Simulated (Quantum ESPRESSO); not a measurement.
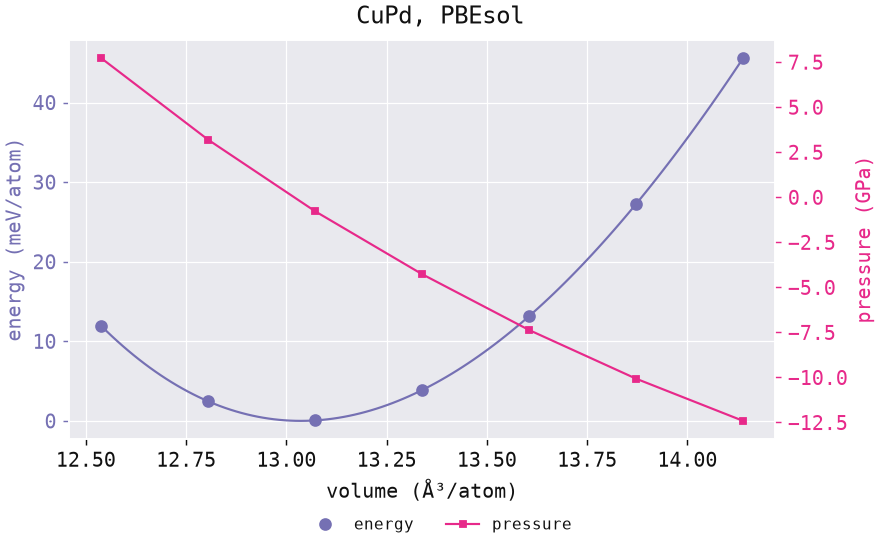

The picture above shows the energy and pressure against volume for CuPd, space group Pm-3m (No. 221).

Cell as given: a = 2.988 Å, b = 2.988 Å, c = 2.988 Å, α = 90.00°, β = 90.00°, γ = 90.00°; 2 atoms.

Computed with Quantum ESPRESSO 7.5: plane-wave DFT, no spin polarisation; energies at scaled volumes of the given cell, shape and fractions fixed, counted from the fit's minimum, third-order Birch-Murnaghan fit. Level: PBEsol.

```
       setting            value
        k mesh            9×9×9
   occupations      Fermi–Dirac
smearing width          0.05 eV
    potentials  GBRV 1.5 PBEsol
   wave cutoff         761.9 eV
density cutoff          6095 eV
```

Tabulate the plotted points.

```json
{"volume (Å³/atom)": "12.54", "energy (meV/atom)": "11.93", "pressure (GPa)": "7.72"}
{"volume (Å³/atom)": "12.81", "energy (meV/atom)": "2.47", "pressure (GPa)": "3.19"}
{"volume (Å³/atom)": "13.07", "energy (meV/atom)": "0.05", "pressure (GPa)": "-0.78"}
{"volume (Å³/atom)": "13.34", "energy (meV/atom)": "3.86", "pressure (GPa)": "-4.27"}
{"volume (Å³/atom)": "13.61", "energy (meV/atom)": "13.17", "pressure (GPa)": "-7.37"}
{"volume (Å³/atom)": "13.87", "energy (meV/atom)": "27.26", "pressure (GPa)": "-10.07"}
{"volume (Å³/atom)": "14.14", "energy (meV/atom)": "45.57", "pressure (GPa)": "-12.41"}
```

Run time: a run of the PBEsol equation of state behind this (2 atoms in its input) needed 48 s (wall time) on 2 MPI ranks of AMD EPYC 9R45 (Zen 5). Launch command: `OMP_NUM_THREADS=1 mpirun -n 2 pw.x -nk 2 -in pw.in > pw.out`. The host was shared with other jobs, which can slow a run.
